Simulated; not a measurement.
```
Gd Ge Pt
1.0
     0.00000    0.00000   -7.13621
    -4.41836    0.00000    0.00000
     0.00000    7.65393    0.00000
Gd Ge Pt
4 4 4
Direct
  0.99601 0.25000 0.70424
  0.49601 0.25000 0.79576
  0.00399 0.75000 0.29576
  0.50399 0.75000 0.20424
  0.31137 0.25000 0.41254
  0.81137 0.25000 0.08746
  0.68863 0.75000 0.58746
  0.18863 0.75000 0.91254
  0.70480 0.25000 0.41553
  0.20480 0.25000 0.08447
  0.29520 0.75000 0.58447
  0.79520 0.75000 0.91553
```

Space group Pnma; a cell that goes back to a database of computed crystals (as listed there, or changed since), not necessarily the ambient phase; spin-polarised.

Computed with DFT PBE, scalar-relativistic, plane waves, PAW.

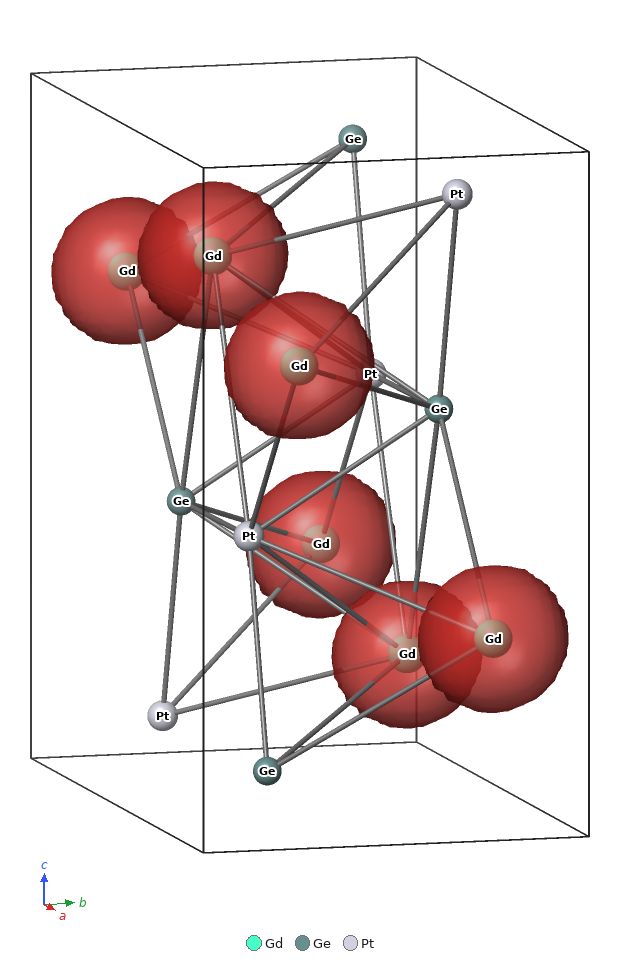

GdGePt. Isosurface of the spin density (up minus down) at +0.4 e/Å³ (red), seen slightly off an axis. Sticks mark near contacts.

Core electrons are frozen (PAW), and the valence fields are smoothed inside the atomic spheres.

Q: Which atoms carry the moments, and with what signs?

A: The largest spin moments sit on Gd: +6.9 μB (×4) in one cell of 12 atoms: parallel moments (a ferromagnetic arrangement) in this solution. The cell of the calculation (12 atoms) carries 28.1 μB of net spin moment.

Run time: the PBE cell relaxation behind this (12 atoms in its input) needed 7.3 min on 8 threads of AMD EPYC 7R43 (Zen 3), with a peak memory of 3.5 GiB. Command: `dft run input.yaml --threads 8 --pin off --max-ram 14336MiB --backend cpu --events-out ev --progress --plain --runs-dir out`. The host was shared with other jobs. The program was a development build.
